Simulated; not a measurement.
**Geometry relaxation of MgPb$_{2}$WO$_{6}$ (part 1 of 2)**

The run: geometry relaxation of MgPb$_{2}$WO$_{6}$ (Fm-3m, 10 atoms in the cell). Method and program: DFT PBE, scalar-relativistic, plane waves, PAW, no spin polarisation.

The structure derives from a Materials Project entry. It belongs to a series of runs on one base structure; here: Eu -> Pb on all its sites, cell and atoms relaxed.

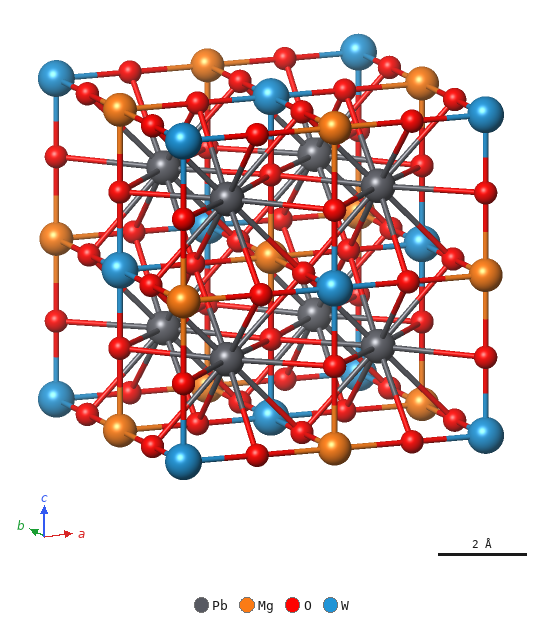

Fig. 1: The structure as given in the input (ball-and-stick view of the cell 4 times as large as that of the calculation, set on its symmetry axes, seen slightly off an axis). An atom can appear more than once, as a periodic image.

Input
```yaml
crystal:
  lattice:
    - [0.0, 3.7270353748, 3.7270353748]
    - [3.7270353748, 0.0, 3.7270353748]
    - [3.7270353748, 3.7270353748, 0.0]
  atoms:
    - { symbol: Pb, position: [0.25, 0.25, 0.25] }
    - { symbol: Pb, position: [0.75, 0.75, 0.75] }
    - { symbol: Mg, position: [0.5, 0.5, 0.5] }
    - { symbol: O, position: [0.75640751, 0.24359249, 0.24359249] }
    - { symbol: O, position: [0.24359249, 0.75640751, 0.75640751] }
    - { symbol: O, position: [0.24359249, 0.75640751, 0.24359249] }
    - { symbol: O, position: [0.75640751, 0.24359249, 0.75640751] }
    - { symbol: O, position: [0.24359249, 0.24359249, 0.75640751] }
    - { symbol: O, position: [0.75640751, 0.75640751, 0.24359249] }
    - { symbol: W, position: [0.0, 0.0, 0.0] }
basis:
  ecutwfc: 420
kpoints:
  mp_grid: { grid: [6, 6, 6] }
hamiltonian:
  xc: pbe
scf:
  occupations: { method: gaussian, width: 0.1 }
output:
  forces: true
  stress: true
  eigenvalues: true
relax:
  adjacent_minimum: "off"
  f_tol: 0.05
  max_steps: 50
  cell: { stress_tol: 0.5 }
```

Run as:
```bash
dft run input.yaml --threads 8 --pin off --max-ram 14336MiB --backend cpu --events-out ev --progress --plain --runs-dir out
```

The program's output
```
Engine: dft, aarch64-unknown-linux-gnu
Pseudopotentials: kind: paw
Pseudopotential: Pb, paw, valence charge 14, recommended cutoff 420 eV (normal), Pb.paw
Pseudopotential: Mg, paw, valence charge 10, recommended cutoff 420 eV (normal), Mg.paw
Pseudopotential: O, paw, valence charge 6, recommended cutoff 420 eV (normal), O.paw
Pseudopotential: W, paw, valence charge 14, recommended cutoff 420 eV (normal), W.paw
Functional definition: PBE
  parameter kappa = 0.804
  parameter beta = 0.06672455060314922
  exchange = pbe_x(kappa = kappa, mu = beta*pi^2/3)
  correlation = pbe_c(beta = beta)
Crystal: 10 atoms, lattice volume = 103.543 Å³
Basis set: ecut = 420 eV, 2085 PW (Γ), exchange–correlation on 72×72×72 points (8 copies of the dense FFT grid, shifted against one another)
Bands: 54, of which v1, the nominal top of the filled ones, is band 44 counted from 1 (43 counted from 0)
Symmetry: 48 space group operations
Space group: Fm-3m (ITA 225), of the structure as read, at distance tolerance 4.7e-5 Å
k-points: 16 of 216
Non-local potential: Pb, projectors of the file, l = 0: 2, l = 1: 2, l = 2: 2, l = 3: 2
Non-local potential: Mg, projectors of the file, l = 0: 3, l = 1: 2, l = 2: 1
Non-local potential: O, projectors of the file, l = 0: 2, l = 1: 2, l = 2: 1
Non-local potential: W, projectors of the file, l = 0: 3, l = 1: 2, l = 2: 2, l = 3: 1
PAW form: soft (Blöchl's): semilocal exchange-correlation on the pseudo side does not see the compensation charge
PAW one-centre angular grid: Pb, 590 points (default); XC on 64 Gauss nodes
PAW one-centre angular grid: Mg, 110 points (default); XC on 64 Gauss nodes
PAW one-centre angular grid: O, 110 points (default); XC on 64 Gauss nodes
PAW one-centre angular grid: W, 590 points (default); XC on 64 Gauss nodes
Initial density: superposition of atomic densities (neutral atoms: chi_scale 0, normalization atom), corrected by the library's trained network
Initial wavefunctions: pseudopotential atomic-orbital guess
Functional: x = pbe(κ = 0.804, μ = 0.2195149727645171), c = pbe(β = 0.06672455060314922)
SCF iter   1: F=—  HF=-39526.262147 eV  |F-HF|=—  |Δ(HF+E_count)|=         —  Δρ=3.11e-3  dr2=8.31e-3  ethr=1.77e-3  ⟨swp⟩=9.2  Hψ=3848  notcnv=0  defer=2
preconditioner: auto → Resta (q_TF=auto, 2.655 Å⁻¹)  ε∞=5.1  [insulator: Δε(μ)=2.210 eV  Ē_g=15.330 eV  σ=0.100 eV  W_gap=1.00  n_scr=26 (ndim 8)  ℏωp=31.0 eV  f_vac=0.000  D(μ)=0.00/eV (n_scr^D=0)  ε∞_Penn≈5.1]
SCF iter   2: F=—  HF=-39526.261436 eV  |F-HF|=—  |Δ(HF+E_count)|=   7.11e-4  Δρ=1.78e-3  dr2=3.01e-3  ethr=9.44e-6  ⟨swp⟩=2.0  Hψ=1591  notcnv=0  defer=4
SCF iter   3: F=—  HF=-39526.261234 eV  |F-HF|=—  |Δ(HF+E_count)|=   2.02e-4  Δρ=2.12e-4  dr2=5.64e-5  ethr=3.42e-6  ⟨swp⟩=2.0  Hψ=1120  notcnv=0  defer=4
SCF iter   4: F=—  HF=-39526.261130 eV  |F-HF|=—  |Δ(HF+E_count)|=   1.04e-4  Δρ=8.26e-5  dr2=8.83e-6  ethr=6.41e-8  ⟨swp⟩=2.1  Hψ=1486  notcnv=0  defer=4
SCF iter   5: F=—  HF=-39526.261129 eV  |F-HF|=—  |Δ(HF+E_count)|=   1.41e-6  Δρ=1.67e-5  dr2=3.46e-7  ethr=1.00e-8  ⟨swp⟩=2.0  Hψ=1499  notcnv=0  defer=4
SCF iter   6: F=-39526.261128 eV  HF=-39526.261128 eV  |F-HF|=1.42e-8  |Δ(HF+E_count)|=   1.12e-7  Δρ=3.99e-6  dr2=2.29e-8  ethr=1.14e-10  ⟨swp⟩=11.4  Hψ=4131  notcnv=0
SCF 1 converged in 6 iterations: F = -39526.261128 eV  dr2 = 2.29e-8
  greatest PAW one-centre occupation: 1.000 electrons in one spin orbital (limit 2), on the Mg atom at site 2 (counted from 0), in its partial waves of l = 1
relax step   1: F+E_penalty+E_count = -39526.26112848 eV  Δ(F+E_penalty+E_count) = +0.000e0 eV  max|allowed force component| = 2.809e0 eV/Å  Δτ_max = 0.0000 Å  P = +59.482 GPa  Ω = 103.543 Å³  (6 SCF iters, dr2 threshold 1.00e-7 eV, accepted)
Crystal: 10 atoms, lattice volume = 119.442 Å³
Basis set: ecut = 420 eV, 2277 PW (Γ), exchange–correlation on 72×72×72 points (8 copies of the dense FFT grid, shifted against one another)
Initial density: handed on by an earlier stage of this run
Initial wavefunctions: those handed on with the density
iter 1 solved again at ethr=1.08e-3 eV; its pass at ethr=3.10e-3 eV (dr2=9.46e-1 eV) is discarded
SCF iter   1: F=—  HF=-39529.752663 eV  |F-HF|=—  |Δ(HF+E_count)|=         —  Δρ=3.14e-2  dr2=9.56e-1  ethr=1.08e-3  ⟨swp⟩=1.1  Hψ=5168  notcnv=0
preconditioner: auto → Resta (q_TF=auto, 2.593 Å⁻¹)  ε∞=5.2  [insulator: Δε(μ)=2.094 eV  Ē_g=14.058 eV  σ=0.100 eV  W_gap=1.00  n_scr=26 (ndim 8)  ℏωp=28.8 eV  f_vac=0.000  D(μ)=0.00/eV (n_scr^D=0)  ε∞_Penn≈5.2]
SCF iter   2: F=—  HF=-39529.544342 eV  |F-HF|=—  |Δ(HF+E_count)|=   2.08e-1  Δρ=1.24e-2  dr2=1.79e-1  ethr=1.08e-3  ⟨swp⟩=2.0  Hψ=1211  notcnv=0
SCF iter   3: F=—  HF=-39529.505349 eV  |F-HF|=—  |Δ(HF+E_count)|=   3.90e-2  Δρ=2.68e-3  dr2=1.11e-2  ethr=2.04e-4  ⟨swp⟩=2.0  Hψ=1339  notcnv=0  defer=18
SCF iter   4: F=—  HF=-39529.503477 eV  |F-HF|=—  |Δ(HF+E_count)|=   1.87e-3  Δρ=4.75e-4  dr2=3.42e-4  ethr=1.27e-5  ⟨swp⟩=2.2  Hψ=1281  notcnv=0  defer=18
SCF iter   5: F=—  HF=-39529.503486 eV  |F-HF|=—  |Δ(HF+E_count)|=   8.18e-6  Δρ=1.61e-4  dr2=3.75e-5  ethr=3.89e-7  ⟨swp⟩=2.0  Hψ=1491  notcnv=0  defer=18
SCF iter   6: F=—  HF=-39529.503475 eV  |F-HF|=—  |Δ(HF+E_count)|=   1.10e-5  Δρ=3.73e-5  dr2=1.60e-6  ethr=4.27e-8  ⟨swp⟩=2.0  Hψ=1449  notcnv=0  defer=18
SCF iter   7: F=-39529.503475 eV  HF=-39529.503475 eV  |F-HF|=3.85e-8  |Δ(HF+E_count)|=   3.65e-7  Δρ=6.45e-6  dr2=2.71e-8  ethr=1.14e-9  ⟨swp⟩=10.3  Hψ=3852  notcnv=0
SCF 2 converged in 7 iterations: F = -39529.503475 eV  dr2 = 2.71e-8
  greatest PAW one-centre occupation: 1.000 electrons in one spin orbital (limit 2), on the Mg atom at site 2 (counted from 0), in its partial waves of l = 0
relax step   2: F+E_penalty+E_count = -39529.50347503 eV  Δ(F+E_penalty+E_count) = -3.242e0 eV  max|allowed force component| = 8.179e-1 eV/Å  Δτ_max = 0.0214 Å  P = +10.561 GPa  Ω = 119.442 Å³  energy of the carried Pulay correction = -6.366e-2 eV  (7 SCF iters, dr2 threshold 1.00e-6 eV, accepted)
Crystal: 10 atoms, lattice volume = 124.454 Å³
Basis set: ecut = 420 eV, 2421 PW (Γ), exchange–correlation on 72×72×72 points (8 copies of the dense FFT grid, shifted against one another)
iter 1 solved again at ethr=7.56e-5 eV; its pass at ethr=3.10e-3 eV (dr2=6.65e-2 eV) is discarded
SCF iter   1: F=—  HF=-39529.778007 eV  |F-HF|=—  |Δ(HF+E_count)|=         —  Δρ=6.48e-3  dr2=6.56e-2  ethr=7.56e-5  ⟨swp⟩=1.0  Hψ=4270  notcnv=0
preconditioner: auto → Resta (q_TF=auto, 2.575 Å⁻¹)  ε∞=5.1  [insulator: Δε(μ)=2.256 eV  Ē_g=13.876 eV  σ=0.100 eV  W_gap=1.00  n_scr=26 (ndim 8)  ℏωp=28.2 eV  f_vac=0.000  D(μ)=0.00/eV (n_scr^D=0)  ε∞_Penn≈5.1]
SCF iter   2: F=—  HF=-39529.766530 eV  |F-HF|=—  |Δ(HF+E_count)|=   1.15e-2  Δρ=2.92e-3  dr2=1.70e-2  ethr=7.45e-5  ⟨swp⟩=2.0  Hψ=882  notcnv=0
SCF iter   3: F=—  HF=-39529.762748 eV  |F-HF|=—  |Δ(HF+E_count)|=   3.78e-3  Δρ=4.75e-4  dr2=5.85e-4  ethr=1.93e-5  ⟨swp⟩=2.0  Hψ=1064  notcnv=0
SCF iter   4: F=—  HF=-39529.762623 eV  |F-HF|=—  |Δ(HF+E_count)|=   1.25e-4  Δρ=1.30e-4  dr2=4.00e-5  ethr=6.64e-7  ⟨swp⟩=2.0  Hψ=1238  notcnv=0
iter 5 did not close the SCF: its close was put off for the readings that it lacked (scf_convergence_deferred on its scf_iter line)
SCF iter   5: F=-39529.762616 eV  HF=-39529.762616 eV  |F-HF|=3.28e-8  |Δ(HF+E_count)|=   7.06e-6  Δρ=1.92e-5  dr2=4.24e-7  ethr=4.54e-8  ⟨swp⟩=2.0  Hψ=1503  notcnv=0
SCF iter   6: F=-39529.762616 eV  HF=-39529.762616 eV  |F-HF|=1.59e-9  |Δ(HF+E_count)|=   8.73e-8  Δρ=4.92e-6  dr2=2.67e-8  ethr=4.82e-10  ⟨swp⟩=5.1  Hψ=4028  notcnv=0
SCF 3 converged in 6 iterations: F = -39529.762616 eV  dr2 = 2.67e-8
relax step   3: F+E_penalty+E_count = -39529.76261650 eV  Δ(F+E_penalty+E_count) = -2.591e-1 eV  max|allowed force component| = 5.954e-1 eV/Å  Δτ_max = 0.0161 Å  P = +2.837 GPa  Ω = 124.454 Å³  energy of the carried Pulay correction = -8.189e-2 eV  (6 SCF iters, dr2 threshold 1.00e-6 eV, accepted)
Crystal: 10 atoms, lattice volume = 127.948 Å³
Basis set: ecut = 420 eV, 2445 PW (Γ), exchange–correlation on 72×72×72 points (8 copies of the dense FFT grid, shifted against one another)
iter 1 solved again at ethr=5.16e-5 eV; its pass at ethr=3.10e-3 eV (dr2=4.54e-2 eV) is discarded
SCF iter   1: F=—  HF=-39529.824598 eV  |F-HF|=—  |Δ(HF+E_count)|=         —  Δρ=4.10e-3  dr2=4.48e-2  ethr=5.16e-5  ⟨swp⟩=1.4  Hψ=4164  notcnv=0
preconditioner: auto → Resta (q_TF=auto, 2.563 Å⁻¹)  ε∞=5.1  [insulator: Δε(μ)=2.432 eV  Ē_g=13.811 eV  σ=0.100 eV  W_gap=1.00  n_scr=26 (ndim 8)  ℏωp=27.9 eV  f_vac=0.000  D(μ)=0.00/eV (n_scr^D=0)  ε∞_Penn≈5.1]
SCF iter   2: F=—  HF=-39529.817221 eV  |F-HF|=—  |Δ(HF+E_count)|=   7.38e-3  Δρ=2.18e-3  dr2=1.39e-2  ethr=5.09e-5  ⟨swp⟩=2.0  Hψ=880  notcnv=0
SCF iter   3: F=—  HF=-39529.813920 eV  |F-HF|=—  |Δ(HF+E_count)|=   3.30e-3  Δρ=2.61e-4  dr2=1.59e-4  ethr=1.58e-5  ⟨swp⟩=2.0  Hψ=1109  notcnv=0
SCF iter   4: F=—  HF=-39529.813721 eV  |F-HF|=—  |Δ(HF+E_count)|=   2.00e-4  Δρ=1.03e-4  dr2=2.23e-5  ethr=1.81e-7  ⟨swp⟩=2.0  Hψ=1524  notcnv=0
iter 5 did not close the SCF: its close was put off for the readings that it lacked (scf_convergence_deferred on its scf_iter line)
SCF iter   5: F=-39529.813716 eV  HF=-39529.813716 eV  |F-HF|=2.46e-7  |Δ(HF+E_count)|=   4.57e-6  Δρ=1.72e-5  dr2=5.85e-7  ethr=2.53e-8  ⟨swp⟩=2.0  Hψ=1494  notcnv=0
SCF iter   6: F=-39529.813716 eV  HF=-39529.813716 eV  |F-HF|=2.82e-9  |Δ(HF+E_count)|=   3.38e-8  Δρ=4.07e-6  dr2=2.00e-8  ethr=6.65e-10  ⟨swp⟩=5.1  Hψ=4076  notcnv=0
SCF 4 converged in 6 iterations: F = -39529.813716 eV  dr2 = 2.00e-8
relax step   4: F+E_penalty+E_count = -39529.81371613 eV  Δ(F+E_penalty+E_count) = -5.110e-2 eV  max|allowed force component| = 1.585e-1 eV/Å  Δτ_max = 0.0259 Å  P = -0.170 GPa  Ω = 127.948 Å³  energy of the carried Pulay correction = -9.415e-2 eV  (6 SCF iters, dr2 threshold 1.00e-6 eV, accepted)
Crystal: 10 atoms, lattice volume = 127.520 Å³
iter 1 solved again at ethr=1.21e-6 eV; its pass at ethr=3.10e-3 eV (dr2=1.07e-3 eV) is discarded
SCF iter   1: F=—  HF=-39529.818277 eV  |F-HF|=—  |Δ(HF+E_count)|=         —  Δρ=5.93e-4  dr2=1.12e-3  ethr=1.21e-6  ⟨swp⟩=2.8  Hψ=4095  notcnv=0
preconditioner: auto → Resta (q_TF=auto, 2.565 Å⁻¹)  ε∞=5.1  [insulator: Δε(μ)=2.495 eV  Ē_g=13.842 eV  σ=0.100 eV  W_gap=1.00  n_scr=26 (ndim 8)  ℏωp=27.9 eV  f_vac=0.000  D(μ)=0.00/eV (n_scr^D=0)  ε∞_Penn≈5.1]
SCF iter   2: F=—  HF=-39529.818092 eV  |F-HF|=—  |Δ(HF+E_count)|=   1.85e-4  Δρ=3.25e-4  dr2=3.45e-4  ethr=1.21e-6  ⟨swp⟩=2.0  Hψ=888  notcnv=0
SCF iter   3: F=—  HF=-39529.817874 eV  |F-HF|=—  |Δ(HF+E_count)|=   2.19e-4  Δρ=3.69e-5  dr2=2.98e-6  ethr=3.92e-7  ⟨swp⟩=2.0  Hψ=1112  notcnv=0
iter 4 did not close the SCF: its close was put off for the readings that it lacked (scf_convergence_deferred on its scf_iter line)
SCF iter   4: F=-39529.817873 eV  HF=-39529.817873 eV  |F-HF|=1.93e-7  |Δ(HF+E_count)|=   8.36e-7  Δρ=1.50e-5  dr2=4.39e-7  ethr=3.38e-9  ⟨swp⟩=2.0  Hψ=1532  notcnv=0
iter 5 did not close the SCF: its close was put off for the readings that it lacked (scf_convergence_deferred on its scf_iter line)
SCF iter   5: F=-39529.817873 eV  HF=-39529.817873 eV  |F-HF|=7.69e-9  |Δ(HF+E_count)|=   1.20e-7  Δρ=2.89e-6  dr2=1.81e-8  ethr=4.98e-10  ⟨swp⟩=2.1  Hψ=1482  notcnv=0
SCF iter   6: F=-39529.817873 eV  HF=-39529.817873 eV  |F-HF|=2.98e-10  |Δ(HF+E_count)|=   1.68e-9  Δρ=8.37e-7  dr2=9.26e-10  ethr=2.06e-11  ⟨swp⟩=1.4  Hψ=2565  notcnv=0
SCF 5 converged in 6 iterations: F = -39529.817873 eV  dr2 = 9.26e-10
relax step   5: F+E_penalty+E_count = -39529.81787259 eV  Δ(F+E_penalty+E_count) = -4.156e-3 eV  max|allowed force component| = 1.494e-3 eV/Å  Δτ_max = 0.0048 Å  P = -0.022 GPa  Ω = 127.520 Å³  energy of the carried Pulay correction = -9.267e-2 eV  (6 SCF iters, dr2 threshold 1.00e-6 eV, accepted)
Basis set: ecut = 420 eV, 2445 PW (Γ), exchange–correlation on 80×80×80 points (8 copies of the dense FFT grid, shifted against one another)
Initial wavefunctions: pseudopotential atomic-orbital guess (no wavefunctions were taken with the density)
iter 1 solved again at ethr=3.09e-6 eV; its pass at ethr=3.10e-3 eV (dr2=2.72e-3 eV) is discarded
SCF iter   1: F=—  HF=-39530.104833 eV  |F-HF|=—  |Δ(HF+E_count)|=         —  Δρ=3.24e-3  dr2=2.54e-3  ethr=3.09e-6  ⟨swp⟩=3.0  Hψ=5508  notcnv=0
preconditioner: auto → Resta (q_TF=auto, 2.565 Å⁻¹)  ε∞=5.1  [insulator: Δε(μ)=2.491 eV  Ē_g=13.839 eV  σ=0.100 eV  W_gap=1.00  n_scr=26 (ndim 8)  ℏωp=27.9 eV  f_vac=0.000  D(μ)=0.00/eV (n_scr^D=0)  ε∞_Penn≈5.1]
SCF iter   2: F=—  HF=-39530.106285 eV  |F-HF|=—  |Δ(HF+E_count)|=   1.45e-3  Δρ=1.47e-3  dr2=3.62e-4  ethr=2.88e-6  ⟨swp⟩=2.0  Hψ=1396  notcnv=0
SCF iter   3: F=—  HF=-39530.107073 eV  |F-HF|=—  |Δ(HF+E_count)|=   7.88e-4  Δρ=3.10e-4  dr2=2.78e-5  ethr=4.11e-7  ⟨swp⟩=2.0  Hψ=1440  notcnv=0
SCF iter   4: F=—  HF=-39530.107139 eV  |F-HF|=—  |Δ(HF+E_count)|=   6.60e-5  Δρ=9.96e-6  dr2=5.07e-8  ethr=3.16e-8  ⟨swp⟩=2.0  Hψ=1392  notcnv=0
SCF iter   5: F=—  HF=-39530.107142 eV  |F-HF|=—  |Δ(HF+E_count)|=   2.62e-6  Δρ=1.93e-6  dr2=3.06e-9  ethr=5.76e-11  ⟨swp⟩=2.0  Hψ=1494  notcnv=0
SCF iter   6: F=-39530.107142 eV  HF=-39530.107142 eV  |F-HF|=2.69e-10  |Δ(HF+E_count)|=   1.91e-9  Δρ=5.51e-7  dr2=3.75e-10  ethr=3.48e-12  ⟨swp⟩=3.4  Hψ=3324  notcnv=0
SCF 6 converged in 6 iterations: F = -39530.107142 eV  dr2 = 3.75e-10
relax step   6: F+E_penalty+E_count = -39530.10714187 eV  Δ(F+E_penalty+E_count) = -2.893e-1 eV  max|allowed force component| = 3.299e-4 eV/Å  Δτ_max = 0.0000 Å  P = +3.045 GPa  Ω = 127.520 Å³  stress off target by 3.05e0 GPa  SCF on the basis re-selected at this cell (its energy is not comparable with the rows above)  (6 SCF iters)
basis re-selected at this cell: Δ(F+E_penalty+E_count) = -2.893e-1 eV, ΔP = +3.067 GPa vs the last step (what re-selecting the basis moved, of the pressure what is left beyond the Pulay correction that the steps carried, after the strain that the cell walked since its last selection, with what the two solves' SCF thresholds leave and, on support functions, any second-order correction that the steps lacked; it is no measure of the basis error at this ecutwfc). The dense FFT grid was sized anew with the basis: this SCF ran on 40×40×40 points, the steps before it on 36×36×36, so part of this shift can come from that change (see relax.cell in the input reference). This SCF's stress stands 3.05e0 GPa from its target on what of the cell is left free (relax.cell.stress_tol is 5.00e-1 GPa) and its largest allowed force component is 3.30e-4 eV/Å (relax.f_tol is 5.00e-2 eV/Å): not within both, so this SCF does not close the relaxation
Crystal: 10 atoms, lattice volume = 130.270 Å³
Basis set: ecut = 420 eV, 2637 PW (Γ), exchange–correlation on 80×80×80 points (8 copies of the dense FFT grid, shifted against one another)
iter 1 solved again at ethr=1.63e-5 eV; its pass at ethr=3.10e-3 eV (dr2=1.43e-2 eV) is discarded
SCF iter   1: F=—  HF=-39530.125812 eV  |F-HF|=—  |Δ(HF+E_count)|=         —  Δρ=3.06e-3  dr2=1.43e-2  ethr=1.63e-5  ⟨swp⟩=1.0  Hψ=4848  notcnv=0
preconditioner: auto → Resta (q_TF=auto, 2.556 Å⁻¹)  ε∞=5.1  [insulator: Δε(μ)=2.477 eV  Ē_g=13.704 eV  σ=0.100 eV  W_gap=1.00  n_scr=26 (ndim 8)  ℏωp=27.6 eV  f_vac=0.000  D(μ)=0.00/eV (n_scr^D=0)  ε∞_Penn≈5.1]
SCF iter   2: F=—  HF=-39530.123260 eV  |F-HF|=—  |Δ(HF+E_count)|=   2.55e-3  Δρ=1.36e-3  dr2=3.60e-3  ethr=1.63e-5  ⟨swp⟩=2.0  Hψ=880  notcnv=0
SCF iter   3: F=—  HF=-39530.122455 eV  |F-HF|=—  |Δ(HF+E_count)|=   8.06e-4  Δρ=2.47e-4  dr2=1.64e-4  ethr=4.09e-6  ⟨swp⟩=2.0  Hψ=1034  notcnv=0
SCF iter   4: F=—  HF=-39530.122455 eV  |F-HF|=—  |Δ(HF+E_count)|=   1.06e-7  Δρ=6.39e-5  dr2=1.01e-5  ethr=1.86e-7  ⟨swp⟩=2.0  Hψ=1138  notcnv=0
iter 5 did not close the SCF: its close was put off for the readings that it lacked (scf_convergence_deferred on its scf_iter line)
SCF iter   5: F=-39530.122453 eV  HF=-39530.122453 eV  |F-HF|=1.66e-8  |Δ(HF+E_count)|=   1.36e-6  Δρ=9.16e-6  dr2=1.01e-7  ethr=1.14e-8  ⟨swp⟩=2.0  Hψ=1501  notcnv=0
SCF iter   6: F=-39530.122453 eV  HF=-39530.122453 eV  |F-HF|=4.23e-9  |Δ(HF+E_count)|=   1.70e-8  Δρ=2.90e-6  dr2=8.35e-9  ethr=1.14e-10  ⟨swp⟩=3.9  Hψ=3346  notcnv=0
SCF 7 converged in 6 iterations: F = -39530.122453 eV  dr2 = 8.35e-9
relax step   7: F+E_penalty+E_count = -39530.12245331 eV  Δ(F+E_penalty+E_count) = -1.531e-2 eV  max|allowed force component| = 4.139e-2 eV/Å  Δτ_max = 0.0059 Å  P = -0.054 GPa  Ω = 130.270 Å³  energy of the carried Pulay correction = -1.064e-2 eV  (6 SCF iters, dr2 threshold 1.00e-6 eV, accepted)
iter 1 solved again at ethr=7.86e-8 eV; its pass at ethr=3.10e-3 eV (dr2=6.92e-5 eV) is discarded
SCF iter   1: F=—  HF=-39530.133081 eV  |F-HF|=—  |Δ(HF+E_count)|=         —  Δρ=2.39e-4  dr2=7.75e-6  ethr=7.86e-8  ⟨swp⟩=3.9  Hψ=5969  notcnv=0
preconditioner: auto → Resta (q_TF=auto, 2.556 Å⁻¹)  ε∞=5.0  [insulator: Δε(μ)=2.516 eV  Ē_g=13.719 eV  σ=0.100 eV  W_gap=1.00  n_scr=26 (ndim 8)  ℏωp=27.6 eV  f_vac=0.000  D(μ)=0.00/eV (n_scr^D=0)  ε∞_Penn≈5.0]
SCF iter   2: F=—  HF=-39530.133311 eV  |F-HF|=—  |Δ(HF+E_count)|=   2.30e-4  Δρ=1.17e-4  dr2=1.42e-6  ethr=8.80e-9  ⟨swp⟩=2.0  Hψ=1438  notcnv=0
SCF iter   3: F=—  HF=-39530.133379 eV  |F-HF|=—  |Δ(HF+E_count)|=   6.79e-5  Δρ=2.00e-5  dr2=7.41e-8  ethr=1.62e-9  ⟨swp⟩=2.0  Hψ=1440  notcnv=0
iter 4 did not close the SCF: its close was put off for the readings that it lacked (scf_convergence_deferred on its scf_iter line)
SCF iter   4: F=-39530.133381 eV  HF=-39530.133381 eV  |F-HF|=2.19e-9  |Δ(HF+E_count)|=   1.57e-6  Δρ=9.63e-7  dr2=7.36e-10  ethr=8.42e-11  ⟨swp⟩=2.0  Hψ=1440  notcnv=0
iter 5 did not close the SCF: its close was put off for the readings that it lacked (scf_convergence_deferred on its scf_iter line)
SCF iter   5: F=-39530.133381 eV  HF=-39530.133381 eV  |F-HF|=1.53e-10  |Δ(HF+E_count)|=   2.38e-9  Δρ=2.73e-7  dr2=9.11e-11  ethr=1.00e-12  ⟨swp⟩=2.1  Hψ=1441  notcnv=0
SCF iter   6: F=-39530.133381 eV  HF=-39530.133381 eV  |F-HF|=7.28e-12  |Δ(HF+E_count)|=  1.96e-10  Δρ=5.83e-8  dr2=5.74e-12  ethr=1.00e-12  ⟨swp⟩=2.3  Hψ=2076  notcnv=0
SCF 8 converged in 6 iterations: F = -39530.133381 eV  dr2 = 5.74e-12
relax step   8: F+E_penalty+E_count = -39530.13338053 eV  Δ(F+E_penalty+E_count) = -1.093e-2 eV  max|allowed force component| = 4.164e-2 eV/Å  Δτ_max = 0.0000 Å  P = -0.029 GPa  Ω = 130.270 Å³  stress off target by 2.91e-2 GPa  SCF on the basis re-selected at this cell (its energy is not comparable with the rows above)  (6 SCF iters)
```

Cost: the PBE cell relaxation behind this (10 atoms in its input) took 11 s of wall time on 8 threads of Arm Neoverse V1, with a peak memory of 0.71 GiB. The host was shared with other jobs. The program was a development build.
